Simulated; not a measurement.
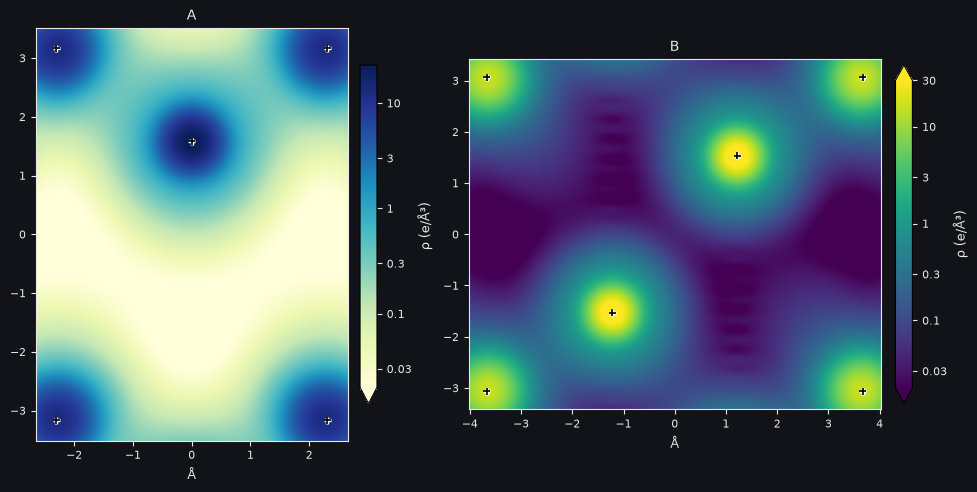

The valence charge density (pseudo) of 2 systems, each on a plane through atoms (crosses mark nuclei in the plane).

These are results of DFT PBEsol, scalar-relativistic, plane waves, PAW, not measurements.

System 1: InSb, the (010) plane of the conventional cell. Space group I-4m2; changed on purpose from its base cell (strain -0.0300 x Voigt [1, 0, 0, 0, 0, 0], atoms carried along).

System 2: SnSe$_{2}$, the (010) plane of the conventional cell. Space group C2/m; changed on purpose from its base cell (strain +0.1125 x Voigt [0, 1, 0, 0, 0, 0], atoms carried along); computed pressure about −4 GPa in this cell.

```cif
data_structure
_symmetry_space_group_name_H-M 'P 1'
_symmetry_Int_Tables_number 1
_cell_length_a 7.3434
_cell_length_b 3.8110
_cell_length_c 6.1370
_cell_angle_alpha 90.000
_cell_angle_beta 90.000
_cell_angle_gamma 90.000
_cell_volume 171.75
loop_
_atom_site_label
_atom_site_type_symbol
_atom_site_fract_x
_atom_site_fract_y
_atom_site_fract_z
_atom_site_occupancy
Sn1 Sn 0.00000 0.00000 0.00000 1
Sn2 Sn 0.50000 0.50000 0.00000 1
Se1 Se 0.33333 0.00000 0.25000 1
Se2 Se 0.83333 0.50000 0.25000 1
Se3 Se 0.16667 0.50000 0.75000 1
Se4 Se 0.66667 0.00000 0.75000 1
```

Which map belongs to which system?

Answer. Panel A is system 1, InSb: the plane holds In and Sb. In–Sb (2.80 Å): ρ at the midpoint is about 0.37 e/Å³. Panel B is system 2, SnSe$_{2}$: the plane holds Sn and Se. Sn–Se (2.89 Å): the density is about 0.3 e/Å³ at the midpoint.

Run times: of two timed runs behind this (PBEsol single point; inputs of 2 to 3 atoms), the shorter took 82 s of wall time and the longer 2 min, on one thread of Intel Xeon at 2.5 GHz (Skylake/Cascade Lake). Launch command: `dft run input.yaml --threads 1 --pin off --max-ram 2560MiB --backend cpu --events-out ev --progress --plain --runs-dir out`. The hosts were shared, and the program was a development build.
